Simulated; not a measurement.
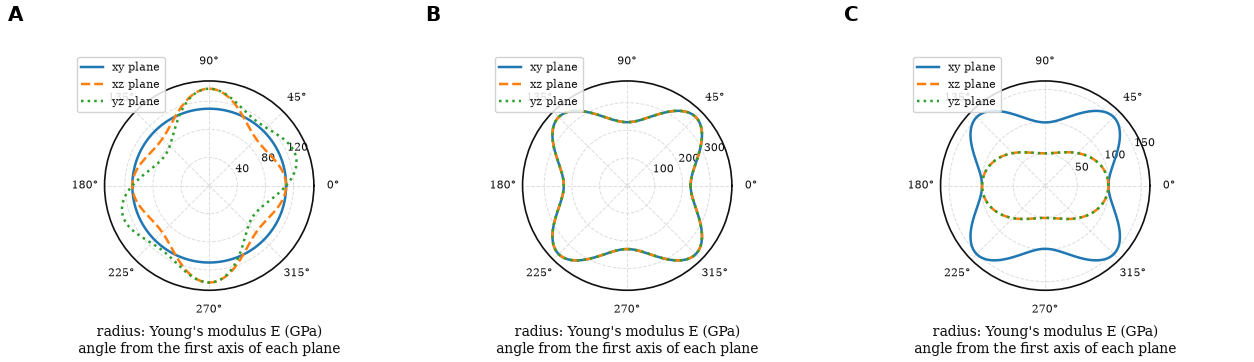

Each panel shows the Young's modulus as a function of direction in the xy, xz and yz planes for one of these solids: BiClO, P4/nmm (No. 129), 17.7 Å³/atom, ions relaxed; HfRh₃, Pm-3m (No. 221), 14.5 Å³/atom, ions relaxed; InGaP₂, R3m (No. 160), 22.1 Å³/atom, ions relaxed.

How it was computed, with an electronic-structure code: elastic stress-strain coefficients at zero temperature from small strains of the given cell, Voigt order xx yy zz yz xz xy, Cartesian axes of the cell vectors; plane waves with PAW datasets, Γ-centred k mesh. Level: LDA, no spin polarisation.

Match the panels to the solids.

Answer. A is InGaP₂ (E along x, y, z: 109, 109, 138 GPa); B is HfRh₃ (E along x, y, z: 229, 229, 229 GPa); C is BiClO (E along x, y, z: 98.6, 98.6, 50.3 GPa).

For HfRh₃, limits of the calculation: metal sensitive to the k mesh.

For InGaP₂, limits of the calculation: a crossing between the sampled k points may be missed.

Of two of the runs behind this (LDA elastic-constant), the shorter took 4.2 min of wall time and the longer 5.8 min, on 1 to 2 threads of Intel Xeon Platinum 8259CL (Skylake/Cascade Lake) or Intel Xeon at 2.5 GHz (Skylake/Cascade Lake). Shared hosts; development build.
